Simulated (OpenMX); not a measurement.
**Energy of Zn along an even scaling of the cell**

System: Zn (P6₃/mmc, 2 atoms in the cell).
Method: Kohn-Sham DFT of a periodic cell, PBE, OpenMX 2013 PBE set, no spin polarisation (OpenMX 3.8.5).

The 7 runs differ only in the geometry, by an even scaling of the cell at fixed fractional positions. The structure derives from an entry of the Crystallography Open Database.

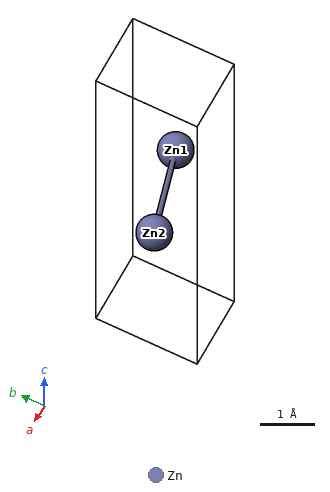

Figure 1. The structure of run 4 (ball-and-stick view of the cell of the calculation, seen at an oblique angle; atoms are numbered from 1 in the order of the input). An atom can appear more than once, as a periodic image.

**Input of run 4**
```
System.CurrrentDirectory             ./
System.Name                          Zn
DATA.PATH                            ./DFT_DATA13
level.of.stdout                      1
level.of.fileout                     0
Species.Number                       1
<Definition.of.Atomic.Species
  Zn  Zn6.0H-s3p2d2f1        Zn_PBE13H
Definition.of.Atomic.Species>

Atoms.Number                         2
Atoms.SpeciesAndCoordinates.Unit     FRAC
<Atoms.SpeciesAndCoordinates
    1  Zn    0.6666666667    0.3333333333    0.7500000000  10.000 10.000
    2  Zn    0.3333333333    0.6666666667    0.2500000000  10.000 10.000
Atoms.SpeciesAndCoordinates>

Atoms.UnitVectors.Unit               Ang
<Atoms.UnitVectors
     2.6700000000    0.0000000000    0.0000000000
    -1.3350000000    2.3122878281    0.0000000000
     0.0000000000    0.0000000000    4.9660000000
Atoms.UnitVectors>

scf.XcType                           GGA-PBE
scf.SpinPolarization                 off
scf.ElectronicTemperature            580.226
scf.energycutoff                     500.0
scf.maxIter                          100
scf.EigenvalueSolver                 band
scf.Kgrid                            11 11 7
scf.Mixing.Type                      rmm-diisk
scf.Init.Mixing.Weight               0.05
scf.Min.Mixing.Weight                0.001
scf.Max.Mixing.Weight                0.3
scf.Mixing.History                   25
scf.Mixing.StartPulay                8
scf.criterion                        1.0e-8
scf.stress.tensor                    on
MD.Type                              nomd
Band.dispersion                      on
Band.Nkpath                          9
<Band.kpath
    9   0.000000  0.000000  0.000000    0.500000  0.000000  0.000000  G M
    5   0.500000  0.000000  0.000000    0.333333  0.333333  0.000000  M K
   10   0.333333  0.333333  0.000000    0.000000  0.000000  0.000000  K G
    4   0.000000  0.000000  0.000000    0.000000  0.000000  0.500000  G A
    9   0.000000  0.000000  0.500000    0.500000  0.000000  0.500000  A L
    5   0.500000  0.000000  0.500000    0.333333  0.333333  0.500000  L H
   10   0.333333  0.333333  0.500000    0.000000  0.000000  0.500000  H A
    4   0.500000  0.000000  0.500000    0.500000  0.000000  0.000000  L M
    4   0.333333  0.333333  0.000000    0.333333  0.333333  0.500000  K H
Band.kpath>
```

Command:
```bash
openmx Zn.dat -nt 1 > Zn.std
```

Run 2 has the same physical settings and fractional positions; its lattice vectors (Å) are:
```
   2.633914    0.000000    0.000000
  -1.316957    2.281037    0.000000
   0.000000    0.000000    4.898884
```

**Results, with one run withheld**

```csv
run,volume per atom (Å³),"free energy per atom, from the lowest run given (meV)"
1,14.410,17.99
2,14.716,?
3,15.023,2.51
4,15.330,0.00
5,15.636,0.04
6,15.943,2.67
7,16.249,7.63
```

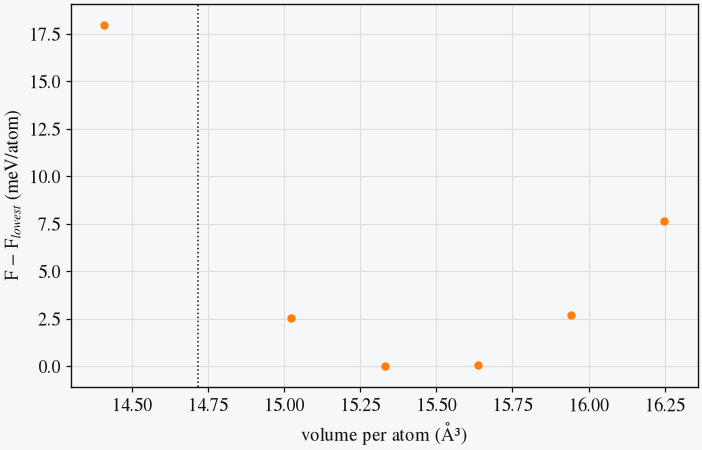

Figure 2. Free energy per atom of the runs given; the dotted line marks run 2.

Fit the runs given and predict run 2.

A cubic polynomial in V^(−2/3) (the Birch–Murnaghan form), fitted to the 6 runs given, misses them by at most 0.10 meV per atom. With x = V^(−2/3) − 0.16147 Å⁻², it reads F = −0.32524 + 212.31 x + 2.9749e+05 x² + 1.077e+06 x³ (meV per atom). At run 2 it gives 8.48 meV per atom, and the run itself gives 8.42. The fit has its minimum at 15.463 Å³ per atom, where V d²F/dV² gives 70.8 GPa. Cell shape and fractional positions are held, so this is the stiffness under even scaling; the relaxed bulk modulus wasn't computed.

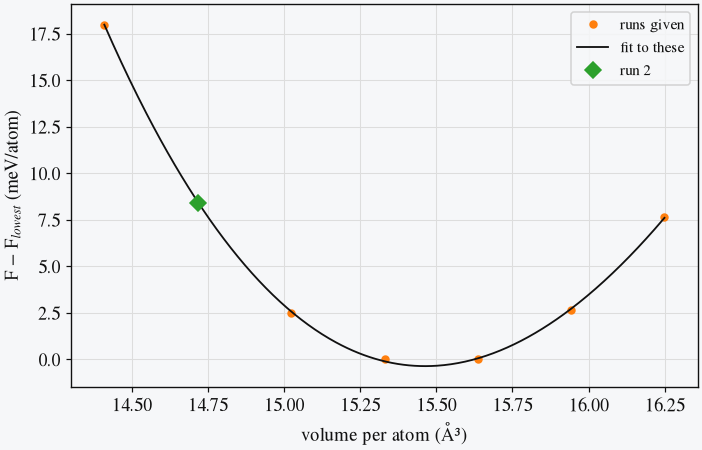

Figure 3. The fit and the withheld run.

**Some lines of the output (run 2)**
```
[...]
  Cell_Volume =    198.622118616251 (Bohr^3)
        Total energy (Hartree) at MD = 1
   kloop=0
   kloop=1
   kloop=423
```

Notes: With a small basis of atomic orbitals these values can differ much from converged plane-wave results.

Wall time of the runs with 2 atoms in the input: PBE single point (6 runs), 2.6 to 2.8 min each; PBE band structure, 3.6 min. They ran on one thread of Intel Xeon 6975P-C (Granite Rapids). The times give a sense of scale, and aren't a controlled comparison. The hosts were shared with other jobs, which can slow a run.
